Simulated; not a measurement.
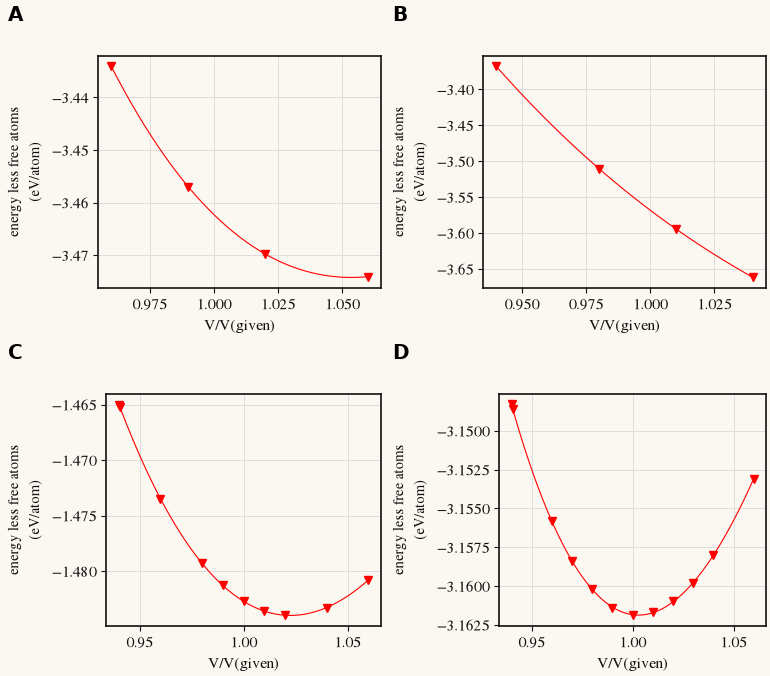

Each panel shows the energy less free atoms against V/V(given) for one of these solids: CuCl, F-43m (No. 216), 19.9 Å³/atom; InSe, C2/m (No. 12), 26.1 Å³/atom; Mg, Fm-3m (No. 225), 22.6 Å³/atom; Sb, I4/mmm (No. 139), 22.5 Å³/atom.

Computed with an electronic-structure code: periodic Kohn-Sham DFT of a crystal at fixed atoms, scaled to the stated factor times the given cell; pressure positive in compression, energy less spherical unpolarised free atoms. Level: PBE.

Q: Match the panels to the solids.

A: A is InSe (energy less free atoms from −3.4741 eV/atom to −3.4341 eV/atom); B is Sb (energy less free atoms from −3.6620 eV/atom to −3.3681 eV/atom); C is Mg (energy less free atoms from −1.4840 eV/atom to −1.4650 eV/atom, V0 23.12 Å³/atom, B0 35 GPa); D is CuCl (energy less free atoms from −3.1619 eV/atom to −3.1483 eV/atom, V0 19.96 Å³/atom, B0 48.6 GPa).

For InSe, limits of the calculation: the atomic fractions, and in a volume scan the shape, are frozen while scaling, which makes layered, chain and framework solids too stiff.

For Sb, limits of the calculation: no spin-orbit coupling on heavy atoms; the volumes run don't bracket the minimum of the energy, so any equilibrium value is extrapolated; the atomic fractions, and in a volume scan the shape, are frozen while scaling, which makes layered, chain and framework solids too stiff.

Cost: 30 timed runs behind this took 2.8 s to 3.4 min of wall time each (median 28 s), on one thread of various Arm Neoverse and Intel Xeon processors. Launch command of the longest: `dft run input.yaml --threads 1 --pin off --max-ram 4096MiB --backend cpu --events-out ev --progress --plain --runs-dir out`. The hosts were shared, and the program was a development build.
